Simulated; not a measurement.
**Li9Al4: density, localisation and related maps**

```
CELL_PARAMETERS angstrom
19.00046 0.00000 0.00000
0.00000 4.52421 0.00000
-1.42779 0.00000 5.25874
ATOMIC_POSITIONS crystal
Al 0.34970 0.50000 0.78622
Al 0.84970 0.00000 0.78622
Al 0.15030 0.00000 0.21378
Al 0.65030 0.50000 0.21378
Al 0.38538 0.00000 0.06429
Al 0.88538 0.50000 0.06429
Al 0.11462 0.50000 0.93571
Al 0.61462 0.00000 0.93571
Li 0.00000 0.00000 0.00000
Li 0.50000 0.50000 0.00000
Li 0.41440 0.50000 0.35900
Li 0.91440 0.00000 0.35900
Li 0.08560 0.00000 0.64100
Li 0.58560 0.50000 0.64100
Li 0.23302 0.00000 0.84310
Li 0.73302 0.50000 0.84310
Li 0.26698 0.50000 0.15690
Li 0.76698 0.00000 0.15690
Li 0.30810 0.00000 0.47650
Li 0.80810 0.50000 0.47650
Li 0.19190 0.50000 0.52350
Li 0.69190 0.00000 0.52350
Li 0.45656 0.00000 0.67450
Li 0.95656 0.50000 0.67450
Li 0.04344 0.50000 0.32550
Li 0.54344 0.00000 0.32550
```

Space group C2/m; computed without spin polarisation.

Method: DFT, PAW plane waves, r2SCAN.

Core electrons are frozen (PAW), and the valence fields are smoothed inside the atomic spheres.

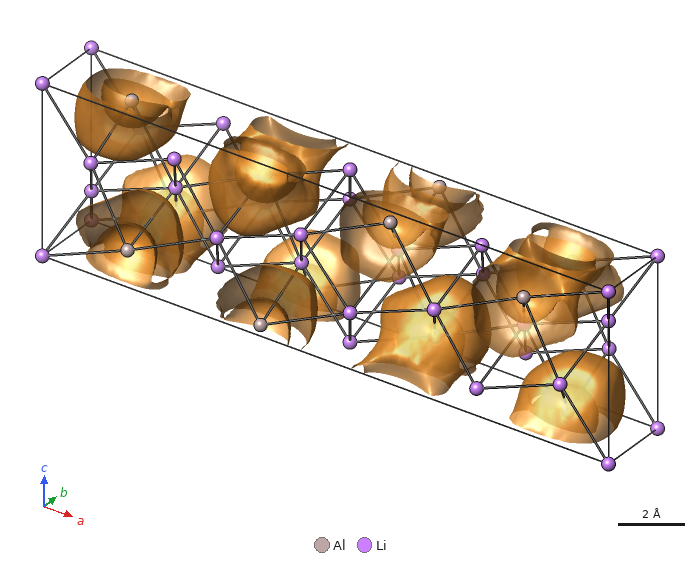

Figure 1. Isosurface of the ELF at 0.65 (orange), seen slightly off an axis. Core shells are left out. Sticks mark near contacts.

> Describe the localisation domains.

At this value the surface marks out channels that run through the cell in one direction, counted in one cell of 26 atoms. Regions shared between cells count once.


Al–Al (2.71 Å): the ELF peaks at about 0.85 between the atoms. Li–Li (2.73 Å): the ELF is about 0.15 at the midpoint: no localised pair shows between them.

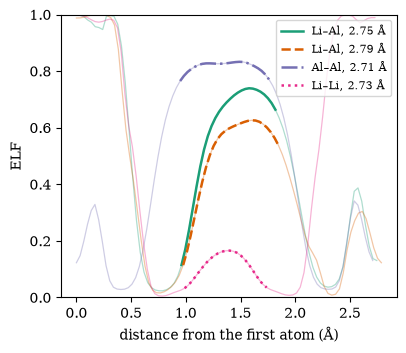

Figure 2. ELF along straight lines between neighbouring atoms. Thin, pale parts lie inside the atomic spheres.

> Compare the contacts.

Li–Al (2.75 Å): the ELF peaks at about 0.75 in the valence shell of Al, 1.2 Å from its nucleus, and is about 0.70 at the midpoint.
Li–Al (2.79 Å): the ELF peaks at about 0.65 in the valence shell of Al, 1.2 Å from its nucleus, and is about 0.60 at the midpoint.

The run behind this (13 atoms in its input) needed 85 s (wall time) on one thread (processor not recorded). The program was a development build.
